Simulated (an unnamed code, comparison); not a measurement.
System: Re₂C (hexagonal anti-MoS2 type), space group P6_3/mmc (No. 194).

Calculation (unnamed code): density functional and related methods for the ideal system with static nuclei, beside a published experiment.

The measurement: single-crystal XRD under compression; single crystal in Ne pressure medium, up to about 50 GPa.

Settings: LDA: 420 eV, k mesh 15×15×4, own relaxed cell; PBEsol: 420 eV, k mesh 15×15×4, own relaxed cell; r2SCAN: 500 eV, k mesh 15×15×4, own relaxed cell.

Predict the volume of the conventional cell by several levels of theory beside the measured value. The cases: LDA; PBEsol; r2SCAN.

The measured value is 69.18 ± 0.04 Å³. Nearest: r2SCAN. From nearest to farthest: r2SCAN 69.10 (−0.1 %); PBEsol 68.35 (−1.2 %); LDA 67.38 (−2.6 %) (values in Å³). All levels lie below the measurement.

```tsv
source	cell volume (Å³)
LDA	67.38
PBEsol	68.35
r2SCAN	69.10
measured	69.18
```

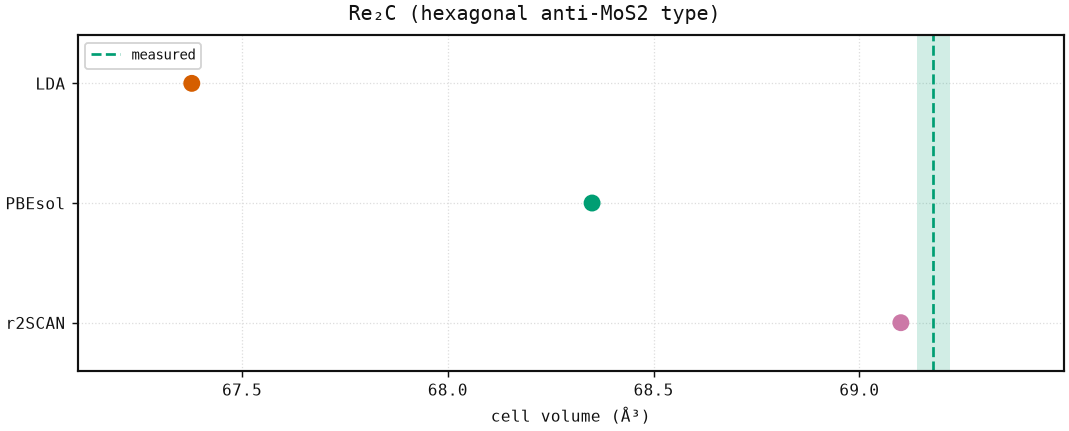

The band shows the stated uncertainty of the measurement.

Note: about the measurement: Zero-pressure volume is an equation-of-state fit parameter from P-V data up to 50 GPa; about the measurement and the calculation: same hexagonal cell with two formula units; fitted zero-pressure volume beside the static one.

Notes kept with the whole set of runs made for this paper; some concern runs or levels that aren't shown here:
- Cells, moduli and phonons were computed without spin-orbit coupling.
- The crystal is metallic or has a gap under 0.25 eV in these runs, so it is treated with smearing and without the long-range dipole term; phonons and elastic constants depend on mesh and smearing, which were not converged separately.
- The levels differ in their occupations: smearing of 0.1 eV for LDA, PBEsol, r2SCAN; smearing of 0.15 eV for r2SCAN.
- Plain PBE (with or without D3, U or spin-orbit coupling) is not among the levels shown.

Wall time of the runs with 6 atoms in the input, where recorded: LDA single point, 4.5 s; PBEsol single point, 8 s; LDA cell relaxation (2 runs), 34 s to 2 min each; r2SCAN cell relaxation, 2.1 min; PBEsol cell relaxation, 2.6 min; r2SCAN elastic-constant run, 23 min. They ran on 2 threads of Intel Xeon at 2.5 GHz (Skylake/Cascade Lake). Launch command: `dft run input.yaml --threads 2 --pin off --max-ram 5120MiB --backend cpu --events-out ev --progress --plain --runs-dir out`. This isn't a like-for-like benchmark. The hosts were shared with other jobs. The unnamed code was a development build.
